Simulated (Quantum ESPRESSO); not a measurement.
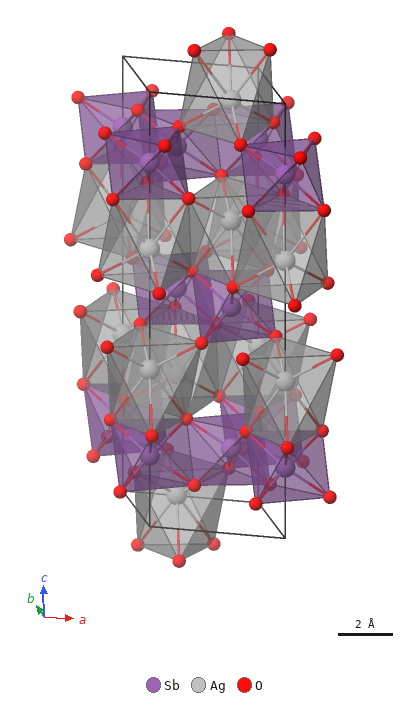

**Figure 1.** The structure (polyhedral view of the cell 3 times as large as that of the calculation, set on its symmetry axes, seen slightly off an axis; polyhedra are completed across the faces of the cell). An atom can appear more than once, as a periodic image.

## Electronic-structure run of AgSbO₃ (part 1 of 3)

The run: band-structure run of AgSbO₃ (R-3, 10 atoms in the cell). Method and program: Kohn-Sham DFT of a periodic cell, PBEsol, GBRV 1.5 PBEsol, no spin polarisation (Quantum ESPRESSO 7.5).

The structure derives from a Materials Project entry.

What the program printed:
```
This program is part of the open-source Quantum ESPRESSO suite
     for quantum simulation of materials; please cite
         "P. Giannozzi et al., J. Phys.:Condens. Matter 21 395502 (2009);
         "P. Giannozzi et al., J. Phys.:Condens. Matter 29 465901 (2017);
         "P. Giannozzi et al., J. Chem. Phys. 152 154105 (2020);
          URL
     in publications or presentations arising from this work. More details at

     Message from routine setup:
     using ibrav=0 with symmetry is DISCOURAGED, use correct ibrav instead

     K-points division:     npool     =       2
     Subspace diagonalization in iterative solution of the eigenvalue problem:
     a serial algorithm will be used

     G-vector sticks info
     --------------------
     sticks:   dense  smooth     PW     G-vecs:    dense   smooth      PW
     Sum        3927    1965    573               148607    52599    8289

     Using Slab Decomposition

     bravais-lattice index     =            0
     lattice parameter (alat)  =       8.0000  a.u.
     unit-cell volume          =     928.8192 (a.u.)^3
     number of atoms/cell      =           10
     number of atomic types    =            3
     number of electrons       =       104.00
     number of Kohn-Sham states=           67
     kinetic-energy cutoff     =      56.0000  Ry
     charge density cutoff     =     448.0000  Ry
     scf convergence threshold =      2.0E-09
     mixing beta               =       0.5000
     number of iterations used =            8  plain     mixing
     Exchange-correlation= SLA  PW   PSX  PSC
                           (   1   4  10   8   0   0   0)

     celldm(1)=   8.000000  celldm(2)=   0.000000  celldm(3)=   0.000000
     celldm(4)=   0.000000  celldm(5)=   0.000000  celldm(6)=   0.000000

     crystal axes: (cart. coord. in units of alat)
               a(1) = (   0.630958   0.364284   1.315438 )
               a(2) = (  -0.630958   0.364284   1.315438 )
               a(3) = (   0.000000  -0.728567   1.315438 )

     reciprocal axes: (cart. coord. in units 2 pi/alat)
               b(1) = (  0.792446  0.457519  0.253401 )
               b(2) = ( -0.792446  0.457519  0.253401 )
               b(3) = (  0.000000 -0.915038  0.253401 )

     PseudoPot. # 1 for Sb read from file:
     sb_pbesol_v1.4.uspp.F.UPF
     Pseudo is Ultrasoft + core correction, Zval = 15.0
     Generated by new atomic code, or converted to UPF format
     Using radial grid of  891 points,  6 beta functions with:
                l(1) =   0
                l(2) =   0
                l(3) =   1
                l(4) =   1
                l(5) =   2
                l(6) =   2
     Q(r) pseudized with  8 coefficients,  rinner =    1.350   1.350   1.350
                                                       1.350   1.350

     PseudoPot. # 2 for Ag read from file:
     ag_pbesol_v1.4.uspp.F.UPF
     Pseudo is Ultrasoft + core correction, Zval = 19.0
     Generated by new atomic code, or converted to UPF format
     Using radial grid of  887 points,  6 beta functions with:
                l(1) =   0
                l(2) =   0
                l(3) =   1
                l(4) =   1
                l(5) =   2
                l(6) =   2
     Q(r) pseudized with  6 coefficients,  rinner =    1.300   1.300   1.300
                                                       1.300   1.300

     PseudoPot. # 3 for O  read from file:
     o_pbesol_v1.2.uspp.F.UPF
     Pseudo is Ultrasoft + core correction, Zval =  6.0
     Generated by new atomic code, or converted to UPF format
     Using radial grid of  737 points,  5 beta functions with:
                l(1) =   0
                l(2) =   0
                l(3) =   1
                l(4) =   1
                l(5) =   2
     Q(r) pseudized with  8 coefficients,  rinner =    0.900   0.900   0.900
                                                       0.900   0.900

     atomic species   valence    mass     pseudopotential
     Sb               15.00   121.76000     Sb( 1.00)
     Ag               19.00   107.86820     Ag( 1.00)
     O                 6.00    15.99900     O ( 1.00)

      6 Sym. Ops., with inversion, found

   Cartesian axes

     site n.     atom                  positions (alat units)
         1        Sb     tau(   1) = (   0.0000000   0.0000000   3.3036223  )
         2        Sb     tau(   2) = (   0.0000000   0.0000000   0.6426909  )
         3        Ag     tau(   3) = (  -0.0000000   0.0000000   2.5208050  )
         4        Ag     tau(   4) = (  -0.0000000   0.0000000   1.4255082  )
         5        O      tau(   5) = (   0.4863321   0.0074825   2.2376331  )
         6        O      tau(   6) = (   0.2366860   0.4249172   1.7086800  )
         7        O      tau(   7) = (   0.2496461  -0.4174347   1.7086800  )
         8        O      tau(   8) = (  -0.2496461   0.4174347   2.2376331  )
         9        O      tau(   9) = (  -0.2366860  -0.4249172   2.2376331  )
        10        O      tau(  10) = (  -0.4863321  -0.0074825   1.7086800  )

     number of k points=    40  Fermi-Dirac smearing, width (Ry)=  0.0037
                       cart. coord. in units 2pi/alat
        k(    1) = (   0.0000000   0.0000000   0.0000000), wk =   0.0092593
        k(    2) = (   0.0000000  -0.1525064   0.0422335), wk =   0.0555556
        k(    3) = (   0.0000000  -0.3050127   0.0844670), wk =   0.0555556
        k(    4) = (  -0.0000000   0.4575191  -0.1267005), wk =   0.0277778
        k(    5) = (  -0.1320744  -0.0762532   0.0844670), wk =   0.0555556
        k(    6) = (  -0.1320744  -0.2287595   0.1267005), wk =   0.0555556
        k(    7) = (  -0.1320744   0.5337723  -0.0844670), wk =   0.0555556
        k(    8) = (  -0.1320744   0.3812659  -0.0422335), wk =   0.0555556
        k(    9) = (  -0.1320744   0.2287595  -0.0000000), wk =   0.0555556
        k(   10) = (  -0.2641488  -0.1525064   0.1689341), wk =   0.0555556
        k(   11) = (  -0.2641488   0.6100255  -0.0422335), wk =   0.0555556
        k(   12) = (  -0.2641488   0.4575191  -0.0000000), wk =   0.0555556
        k(   13) = (   0.3962232   0.2287595  -0.2534011), wk =   0.0277778
        k(   14) = (  -0.0000000  -0.0000000   0.1267005), wk =   0.0185185
        k(   15) = (  -0.0000000  -0.1525064   0.1689341), wk =   0.0555556
        k(   16) = (  -0.0000000   0.6100255  -0.0422335), wk =   0.0555556
        k(   17) = (  -0.0000000   0.4575191  -0.0000000), wk =   0.0555556
        k(   18) = (  -0.0000000   0.3050127   0.0422335), wk =   0.0555556
        k(   19) = (  -0.1320744  -0.0762532   0.2111676), wk =   0.0555556
        k(   20) = (  -0.1320744   0.6862786  -0.0000000), wk =   0.0555556
        k(   21) = (  -0.1320744   0.5337723   0.0422335), wk =   0.0555556
        k(   22) = (  -0.1320744   0.3812659   0.0844670), wk =   0.0555556
        k(   23) = (   0.5282975   0.3050127  -0.2111676), wk =   0.0555556
        k(   24) = (   0.5282975   0.1525064  -0.1689341), wk =   0.0555556
        k(   25) = (   0.5282975  -0.0000000  -0.1267005), wk =   0.0555556
        k(   26) = (   0.3962232   0.2287595  -0.1267005), wk =   0.0555556
        k(   27) = (  -0.0000000  -0.0000000   0.2534011), wk =   0.0185185
        k(   28) = (  -0.0000000   0.7625318   0.0422335), wk =   0.0555556
        k(   29) = (  -0.0000000   0.6100255   0.0844670), wk =   0.0555556
        k(   30) = (   0.6603719   0.3812659  -0.1689341), wk =   0.0555556
        k(   31) = (   0.6603719   0.2287595  -0.1267005), wk =   0.0555556
        k(   32) = (   0.0000000   0.0000000  -0.3801016), wk =   0.0092593
        k(   33) = (  -0.1320744   0.2287595  -0.1267005), wk =   0.0555556
        k(   34) = (  -0.1320744  -0.5337723   0.0844670), wk =   0.0555556
        k(   35) = (  -0.1320744  -0.3812659   0.0422335), wk =   0.0555556
        k(   36) = (  -0.2641488  -0.6100255   0.0422335), wk =   0.0555556
        k(   37) = (  -0.1320744  -0.6862786   0.0000000), wk =   0.0555556
        k(   38) = (  -0.1320744  -0.5337723  -0.0422335), wk =   0.0555556
        k(   39) = (  -0.1320744  -0.3812659  -0.0844670), wk =   0.0555556
        k(   40) = (   0.5282975  -0.1525064   0.1689341), wk =   0.0555556

     Dense  grid:   148607 G-vectors     FFT dimensions: (  81,  81,  81)

     Smooth grid:    52599 G-vectors     FFT dimensions: (  60,  60,  60)

     Initial potential from superposition of free atoms

     starting charge     100.9999, renormalised to     104.0000
     Starting wfcs are   68 randomized atomic wfcs

     Self-consistent Calculation

     iteration #  1     ecut=    56.00 Ry     beta= 0.50
     Davidson diagonalization with overlap
     ethr =  1.00E-02,  avg # of iterations =  5.0

     total energy              =   -1144.85057800 Ry
     estimated scf accuracy    <      14.97788801 Ry

     iteration #  2     ecut=    56.00 Ry     beta= 0.50
     Davidson diagonalization with overlap
     ethr =  1.00E-02,  avg # of iterations =  2.9

     total energy              =   -1151.23980954 Ry
     estimated scf accuracy    <      19.98571078 Ry

     iteration #  3     ecut=    56.00 Ry     beta= 0.50
     Davidson diagonalization with overlap
     ethr =  1.00E-02,  avg # of iterations =  2.0

     total energy              =   -1153.56273753 Ry
     estimated scf accuracy    <       1.20082044 Ry

     iteration #  4     ecut=    56.00 Ry     beta= 0.50
     Davidson diagonalization with overlap
     ethr =  1.15E-03,  avg # of iterations =  4.2

     total energy              =   -1153.47388868 Ry
     estimated scf accuracy    <       0.37308939 Ry

     iteration #  5     ecut=    56.00 Ry     beta= 0.50
     Davidson diagonalization with overlap
     ethr =  3.59E-04,  avg # of iterations =  4.5

     total energy              =   -1153.50436009 Ry
     estimated scf accuracy    <       0.02500447 Ry

     iteration #  6     ecut=    56.00 Ry     beta= 0.50
     Davidson diagonalization with overlap
     ethr =  2.40E-05,  avg # of iterations =  5.6

     total energy              =   -1153.51010910 Ry
     estimated scf accuracy    <       0.00292166 Ry

     iteration #  7     ecut=    56.00 Ry     beta= 0.50
     Davidson diagonalization with overlap
     ethr =  2.81E-06,  avg # of iterations =  2.9

     total energy              =   -1153.51078157 Ry
     estimated scf accuracy    <       0.00027467 Ry

     iteration #  8     ecut=    56.00 Ry     beta= 0.50
     Davidson diagonalization with overlap
     ethr =  2.64E-07,  avg # of iterations =  2.0

     total energy              =   -1153.51083476 Ry
     estimated scf accuracy    <       0.00000832 Ry

     iteration #  9     ecut=    56.00 Ry     beta= 0.50
     Davidson diagonalization with overlap
     ethr =  8.00E-09,  avg # of iterations =  1.8

     total energy              =   -1153.51083410 Ry
     estimated scf accuracy    <       0.00000265 Ry

     iteration # 10     ecut=    56.00 Ry     beta= 0.50
     Davidson diagonalization with overlap
     ethr =  2.55E-09,  avg # of iterations =  2.0

     total energy              =   -1153.51083460 Ry
     estimated scf accuracy    <       0.00000004 Ry

     iteration # 11     ecut=    56.00 Ry     beta= 0.50
     Davidson diagonalization with overlap
     ethr =  3.59E-11,  avg # of iterations =  3.0

     total energy              =   -1153.51083462 Ry
     estimated scf accuracy    <          2.2E-09 Ry

     iteration # 12     ecut=    56.00 Ry     beta= 0.50
     Davidson diagonalization with overlap
     ethr =  2.11E-12,  avg # of iterations =  2.1

     End of self-consistent calculation

          k = 0.0000 0.0000 0.0000 (  6541 PWs)   bands (ev):

   -79.5746 -79.5730 -43.1334 -43.1334 -43.1190 -43.1190 -43.1174 -43.1173
   -19.9724 -19.9724 -19.9134 -19.9134 -19.7837 -19.7447 -19.7447 -19.7151
   -19.7151 -19.6983 -10.8883  -8.7093  -8.6592  -8.6592  -7.5667  -7.5667
    -1.0987   1.8828   2.8936   3.6253   3.6253   4.0093   4.0093   6.1859
     6.1859   6.2914   6.2914   6.4669   6.4715   6.5926   7.0809   7.0809
     7.2112   7.2112   7.8725   8.0911   8.0911   8.1593   8.1593   8.6644
     8.9379   8.9379   9.4148   9.4148   9.5393  13.7087  14.4045  14.4574
    16.9049  17.0518  17.0518  17.6137  17.6137  17.7185  18.5935  18.5935
    19.0931  20.2093  20.2093

          k = 0.0000-0.1525 0.0422 (  6577 PWs)   bands (ev):

   -79.5745 -79.5731 -43.1336 -43.1329 -43.1207 -43.1188 -43.1171 -43.1165
   -19.9936 -19.9849 -19.8990 -19.8911 -19.7849 -19.7565 -19.7522 -19.7081
   -19.7050 -19.6971 -10.7858  -8.8605  -8.7633  -8.5785  -7.6092  -7.5441
    -0.8572   1.8319   2.8541   3.5733   3.7048   3.9949   4.3320   5.7372
     6.0489   6.1295   6.3251   6.5461   6.6287   6.7879   6.8682   7.0035
     7.1081   7.2681   7.8189   7.9131   7.9886   8.2491   8.3241   8.6141
     8.8860   8.9191   9.2791   9.3969  10.2733  13.6447  14.2753  14.8624
    15.7107  16.7982  17.3159  17.5200  17.9512  18.2509  18.3869  18.7485
    19.2191  20.2011  20.3615

          k = 0.0000-0.3050 0.0845 (  6577 PWs)   bands (ev):

   -79.5743 -79.5733 -43.1341 -43.1314 -43.1232 -43.1184 -43.1167 -43.1159
   -20.0200 -20.0028 -19.8745 -19.8603 -19.7917 -19.7770 -19.7589 -19.7054
   -19.6908 -19.6893 -10.5041  -9.3131  -8.8321  -8.4327  -7.7222  -7.5149
    -0.2791   1.6160   2.8805   3.5563   3.8628   4.0100   4.6405   5.3987
     5.6605   6.1329   6.2077   6.4194   6.4851   6.8316   6.9481   7.0329
     7.1238   7.3223   7.7027   7.8468   7.9071   8.2503   8.4225   8.5657
     8.7713   9.0143   9.0756   9.3619  11.5305  13.4781  13.9723  14.5300
    15.8604  16.2440  17.1393  17.5702  17.9373  18.3606  18.6105  19.0176
    19.3711  20.2668  20.3656

          k =-0.0000 0.4575-0.1267 (  6576 PWs)   bands (ev):

   -79.5741 -79.5735 -43.1343 -43.1304 -43.1246 -43.1182 -43.1164 -43.1157
   -20.0302 -20.0100 -19.8610 -19.8457 -19.7984 -19.7892 -19.7598 -19.7060
   -19.6847 -19.6846 -10.2458  -9.6490  -8.8623  -8.3388  -7.8043  -7.5051
     0.1270   1.3779   2.9043   3.6734   3.9904   4.0755   4.2736   5.3999
     5.6436   6.1352   6.3747   6.3782   6.4159   6.5856   6.9144   7.0877
     7.1227   7.4004   7.6655   7.7719   7.9059   8.2418   8.4353   8.5907
     8.7082   8.9604   9.1828   9.2636  12.5189  13.1598  13.5467  14.2072
    16.0116  16.2837  17.3416  17.4927  17.7453  18.4716  18.7509  18.7891
    19.3588  20.2183  20.7341

          k =-0.1321-0.0763 0.0845 (  6558 PWs)   bands (ev):

   -79.5745 -79.5731 -43.1336 -43.1329 -43.1207 -43.1188 -43.1171 -43.1165
   -19.9936 -19.9850 -19.8990 -19.8911 -19.7849 -19.7565 -19.7522 -19.7081
   -19.7050 -19.6971 -10.7828  -8.8600  -8.7652  -8.5834  -7.6098  -7.5429
    -0.8591   1.8562   2.8647   3.5663   3.6997   4.0092   4.3293   5.7606
     6.0274   6.2133   6.3317   6.4358   6.5702   6.7643   6.7938   6.9381
     7.2579   7.3084   7.7671   7.9215   8.0492   8.2455   8.3413   8.5887
     8.8345   8.9335   9.2336   9.3890  10.4071  13.6381  14.1629  14.9816
    15.7081  16.9681  17.0409  17.5808  18.1151  18.1697  18.4995  18.6535
    19.1715  19.9367  20.5570

          k =-0.1321-0.2288 0.1267 (  6576 PWs)   bands (ev):

   -79.5743 -79.5732 -43.1341 -43.1317 -43.1226 -43.1184 -43.1168 -43.1160
   -20.0241 -19.9834 -19.8973 -19.8567 -19.7905 -19.7668 -19.7611 -19.7030
   -19.7009 -19.6873 -10.5861  -9.1765  -8.8266  -8.4766  -7.7210  -7.4929
    -0.4440   1.7050   2.9039   3.5084   3.8171   4.0355   4.7263   5.3414
     5.8199   6.1725   6.2856   6.3259   6.4818   6.6927   6.8562   6.9764
     7.1730   7.3647   7.6649   7.9043   8.0018   8.2593   8.4093   8.5729
     8.8329   8.9306   9.1152   9.3335  11.3474  13.5662  14.1088  14.6896
    15.5016  16.3520  17.0280  17.8556  18.1742  18.3500  18.6909  18.8978
    19.3705  19.7100  20.4586

          k =-0.1321 0.5338-0.0845 (  6582 PWs)   bands (ev):
```

Cost: the PBEsol band structure behind this (10 atoms in its input) took 9.6 min (wall time) on 2 MPI ranks of Intel Xeon Platinum 8375C (Ice Lake). The host was shared, so the time is rough.
